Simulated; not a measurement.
Start from this file.

```cif
data_structure
_symmetry_space_group_name_H-M 'P 1'
_symmetry_Int_Tables_number 1
_cell_length_a 4.5328
_cell_length_b 4.5328
_cell_length_c 7.8199
_cell_angle_alpha 90.000
_cell_angle_beta 90.000
_cell_angle_gamma 120.000
_cell_volume 139.14
loop_
_atom_site_label
_atom_site_type_symbol
_atom_site_fract_x
_atom_site_fract_y
_atom_site_fract_z
_atom_site_occupancy
Cd1 Cd 0.33333 0.66667 0.00483 1
Cd2 Cd 0.66667 0.33333 0.50483 1
Te1 Te 0.33333 0.66667 0.37017 1
Te2 Te 0.66667 0.33333 0.87017 1
```

What would you see if this were drawn?

Answer. The stoichiometry is CdTe. It belongs to space group P6_3mc (No. 186) and has a primitive hexagonal lattice. It adopts the structure known as wurtzite. Atoms per cell: 4 (2 Cd, 2 Te). The polyhedra are CdTe4 tetrahedra; they share corners. Around each Cd lie four Te in a tetrahedral arrangement at 2.82 to 2.86 Å. The neighbours of Te are four Cd in a tetrahedral arrangement at 2.82 to 2.86 Å. The bonds build a three-dimensional framework.

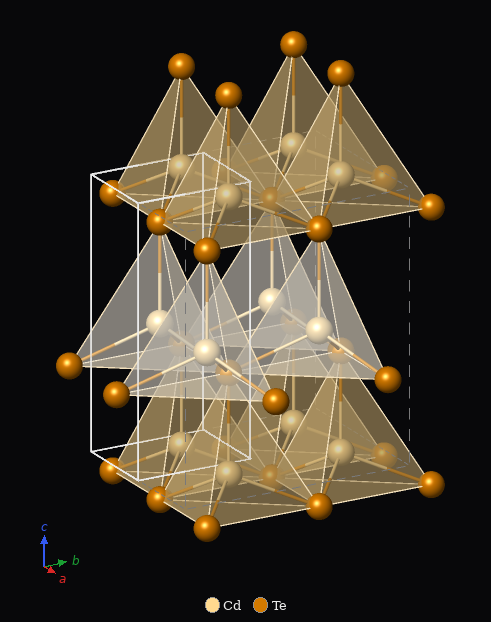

Crystal structure, polyhedral style, seen slightly off an axis. The picture spans 2×2×1 cells, one conventional unit cell being drawn with solid lines. A few atoms beyond the faces are included.

Its origin is a structure listed in the Materials Project. It was relaxed with the program, DFT PBEsol, scalar-relativistic, plane waves, PAW under a constraint or pressure on the cell, so some stress remains.

Run time: the PBEsol cell relaxation behind this (4 atoms in its input) needed 25 s on one thread of AMD EPYC 9R45 (Zen 5), with a peak memory of 0.54 GiB. Command: `dft run input.yaml --threads 1 --pin off --max-ram 2560MiB --backend cpu --events-out ev --progress --plain --runs-dir out`. The host was shared, and the program was a development build.
